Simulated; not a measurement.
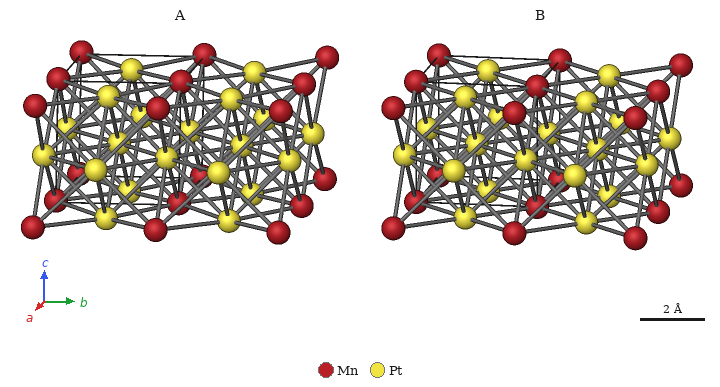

Two geometries of crystalline MnPt3 (built on the MnPt3-type type): one is the relaxed structure, the other was perturbed away from it. The picture is a ball-and-stick view of the cell of the calculation, repeated 2 × 2 × 1 with one cell outlined, seen slightly off an axis.

The calculation used DFT r2SCAN, scalar-relativistic, plane waves, PAW. Set-up: plane-wave cutoff 500 eV; k-point mesh 8 × 8 × 8; occupations gaussian; smearing width 0.05 eV; collinear spin.

Question: Which is the distorted one, and what does the distortion cost?

Answer: Structure A is the perturbed one. The cell is strained by +3.2 % roughly along [0 1 1], +0.3 % roughly along a, −0.6 % along [0 1 −1] (volume +2.9 %) and atoms are displaced by up to 0.07 Å (root mean square over those that move 0.05 Å) relative to the cell: Mn 0.07 Å along [−1 0 1]. No relaxation follows. It costs 31.5 meV per atom. The pressure goes from 0.0 to −4.5 GPa. The principal stresses (compression positive) are −0.9 GPa along [0 1 −1], −4.4 GPa roughly along a, −8.3 GPa along [−1 3 3]. The largest force is 0.94 eV/Å, on a Pt atom. The forces mostly point back along the displacements (cosine −0.87). The absolute magnetisation per cell goes from 4.77 to 4.93 μB (net moment 4.35 and 4.56 μB). Among the bonded contacts that change: Mn–Pt 2.763 → 2.691 to 2.886 Å, Pt–Pt 2.763 → 2.683 to 2.881 Å. The space group (tolerance 0.01 Å) goes from Pm-3m (No. 221) to P1 (No. 1).

Of two timed runs behind this (r2SCAN single point; inputs of 4 atoms), the shorter needed 11 s of wall time and the longer 2.2 min, on 4 threads of Arm Neoverse V2. Launch command: `dft run input.yaml --threads 4 --pin off --max-ram 7168MiB --backend cpu --events-out ev --progress --plain --runs-dir out`. The hosts were shared with other jobs. The program was a development build.
